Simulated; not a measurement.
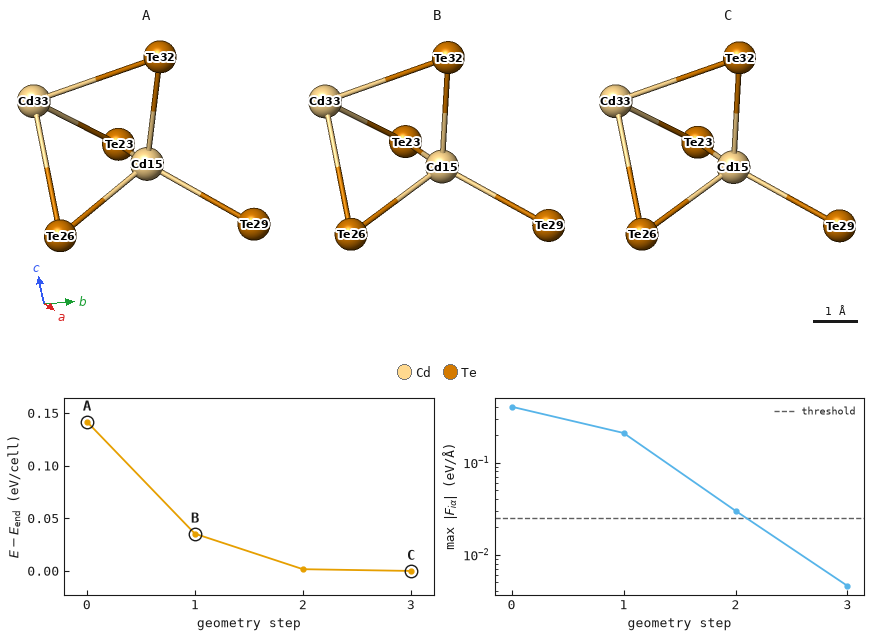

Frames of a relaxation of a defect cell of composition Cd17Te16 (cell charge +1), marked on the history of the run. The picture is a ball-and-stick view of the atoms within 4.2 Å of the atom that moves most (axes of the conventional cell (2 times the calculation's cell)), seen slightly off an axis. Lengths and directions refer to the drawn axes.

Case: Cd interstitial, charge +1, atoms relaxed at the host's cell.

These are results of DFT PBE, scalar-relativistic, plane waves, PAW, not measurements. (plane-wave cutoff 420 eV; k-point mesh 2 × 2 × 2; occupations gaussian; smearing width 0.01 eV; mesh shifted by (0.5, 0.5, 0.5); collinear spin; atoms relaxed in a fixed cell; force threshold 0.025 eV/Å; at most 45 steps)

> Describe the path.

The largest moves, 0.13 Å, are those of Cd11 and Cd15. Cd15 goes along [0 1 −2]. Largest moves by element: Cd 0.13 Å, Te 0.13 Å. The lattice vectors keep their values. Near-neighbour distances that change, for instance: Te23–Cd33 3.224 → 3.096 Å, Te32–Cd33 3.661 → 3.581 Å, Te26–Cd33 3.616 → 3.580 Å, Cd15–Te29 2.839 → 2.808 Å. Among the angles between lasting bonds that change: Te23–Cd15–Te32 112.4° → 107.1°, Te23–Cd15–Te29 106.4° → 110.3°, Te26–Cd15–Te29 108.5° → 112.1°. Over 3 geometry steps the energy falls by 0.142 eV per cell of the calculation. The largest force component goes from 0.4 to 0.0046 eV/Å. The program noted that the starting moments weren't kept. From step 0 to 1: Te atoms move most (0.17 Å), energy −0.106 eV per cell of the calculation. From step 1 to 3: Te atoms move most (0.04 Å), energy −35.4 meV per cell of the calculation.

```json
{"step": "0", "E − E(0), meV/atom": "0.00", "largest force component, eV/Å": "0.4039"}
{"step": "1", "E − E(0), meV/atom": "-3.23", "largest force component, eV/Å": "0.2094"}
{"step": "2", "E − E(0), meV/atom": "-4.25", "largest force component, eV/Å": "0.0299"}
{"step": "3", "E − E(0), meV/atom": "-4.30", "largest force component, eV/Å": "0.0046"}
```

Limits of the set-up: the cell is charged, on a uniform background, and energies carry no finite-size correction.

Run time: the PBE relaxation behind this (33 atoms in its input) took 5.3 min on 4 threads of Intel Xeon 6975P-C (Granite Rapids), with a peak memory of 7.1 GiB. The command was `dft run input.yaml --threads 4 --pin off --max-ram 10240MiB --backend cpu --events-out ev --progress --plain --runs-dir out`. The machine was shared, so the time is rough. The program was a development build.
